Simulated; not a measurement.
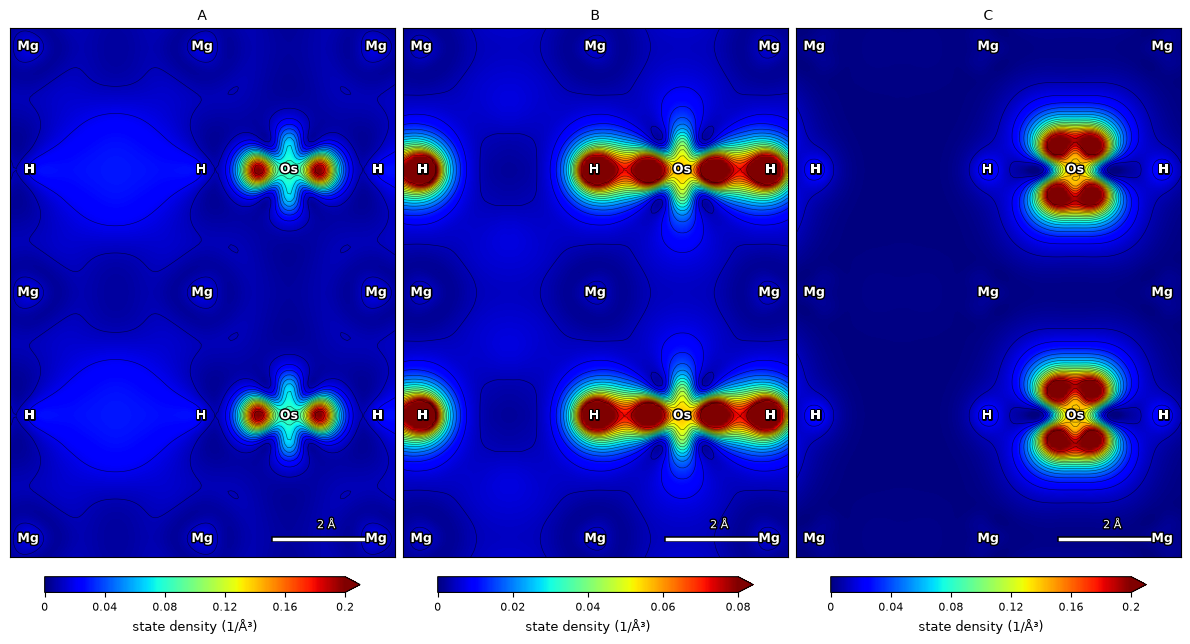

Mg2H6Os: densities of the states in three energy windows, on the (110) plane of the conventional cell.

Space group Fm-3m; the calculation finds a residual pressure of about 3 GPa at this fixed cell. Spin-orbit coupling, left out here, splits and shifts the levels of such heavy elements, by tenths of an eV up to several eV. The cell comes from a database of computed structures, not from a measurement.

These are results of an electronic-structure code, DFT PBE, scalar-relativistic, plane waves, PAW, not measurements.

Core electrons are frozen (PAW), so the fields are smoothed inside the atomic spheres.

The windows, about the valence-band maximum, are −5.9 to −2.9 eV, −0.6 to 0.0 eV and +3.4 to +4.0 eV. Which panel shows which?

Answer. Panel A: +3.4 to +4.0 eV, the bottom of the conduction band, mainly H 1s (35 %), Os 5d (35 %) and Mg 3s (30 %).
Panel B: −5.9 to −2.9 eV, the middle third of the upper valence band, mainly H 1s (55 %), Os 5d (35 %) and Mg 3s (10 %).
Panel C: −0.6 to 0.0 eV, the top of the valence band, mainly Os 5d (90 %) and H 1s (10 %).
The characters are Löwdin shares on a minimal set of atomic orbitals.

Timing: of two timed runs behind this (inputs of 9 atoms), the shorter needed 5 s of wall time and the longer 54 s, on 2 threads of Arm Neoverse N1. Launch command: `dft run input.yaml --threads 2 --pin off --max-ram 4096MiB --backend cpu --events-out ev --progress --plain --runs-dir out`. The hosts were shared with other jobs. The program was a development build.
